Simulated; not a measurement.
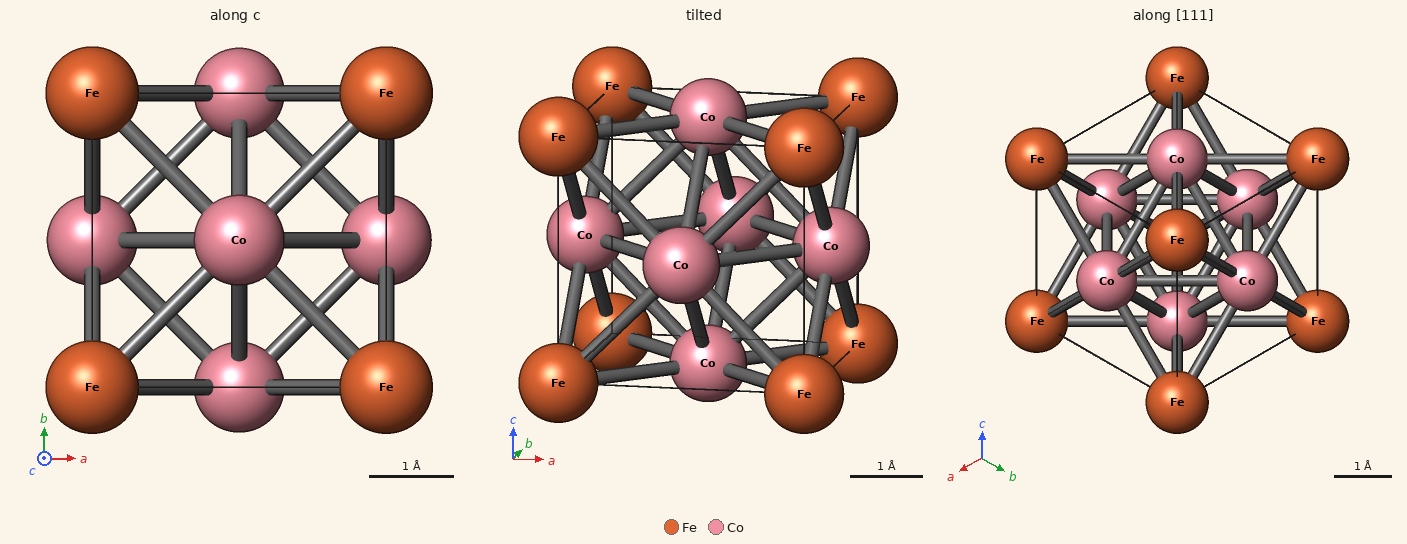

Crystal structure, ball-and-stick style, seen along the c axis, slightly off an axis and along [111]. The outline marks the conventional unit cell.

> What is the chemical formula?

FeCo3. The cell holds 1 Fe, 3 Co, counting shared atoms by their share.

> Give the crystal system and centring.

Primitive cubic.

> Space group?

Pm-3m (No. 221), with Fe on 1a and Co on 3c.

> Which prototype does it follow?

Cu₃Au (L1₂) type.

> What kind of network do the bonds form?

The bonds build a three-dimensional framework.

Its origin is a structure listed in the Materials Project. The atoms were relaxed in a fixed cell with DFT PBE, scalar-relativistic, plane waves, PAW.

Cost: the PBE relaxation behind this (4 atoms in its input) took 4.3 s on one thread (processor not recorded). The program was a development build.
